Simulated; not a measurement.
Take the following structure.

```yaml
crystal:
  lattice:
    - [2.67303, 0.00000, 0.00000]
    - [-1.33652, 2.31492, 0.00000]
    - [0.00000, 0.00000, 4.37847]
  atoms:
    - { symbol: Al, position: [0.66667, 0.33333, 0.75000] }
    - { symbol: Al, position: [0.33333, 0.66667, 0.25000] }
```

Question: What does this file describe?

Answer: The element is aluminium. Space group P6_3/mmc (No. 194), lattice primitive hexagonal. This arrangement goes by the name hexagonal close-packed (Mg type). The cell holds two atoms. Al bonds to twelve Al in an anticuboctahedral arrangement at 2.67 to 2.68 Å. The bonds build a three-dimensional framework.

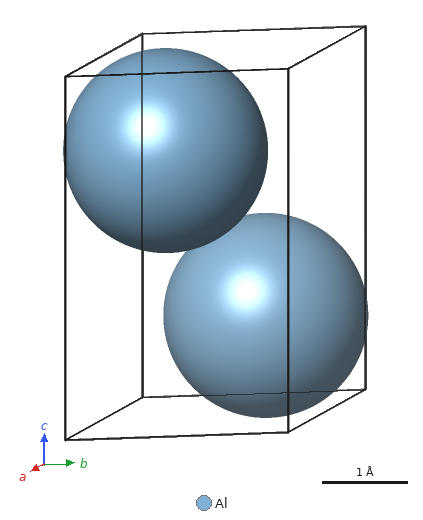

Shown here is a space-filling view of the crystal, taken slightly off an axis. Lines trace the edges of the conventional unit cell.

It goes back to a structure listed in the Materials Project. The cell was then strained or its atoms displaced on purpose. It was run through an electronic-structure code as a DFT input.

Run time: the PBEsol phonon run behind this took 11 s (wall time) on one thread of Intel Xeon 6975P-C (Granite Rapids), with a peak memory of 0.63 GiB. The host was shared, and the program was a development build.
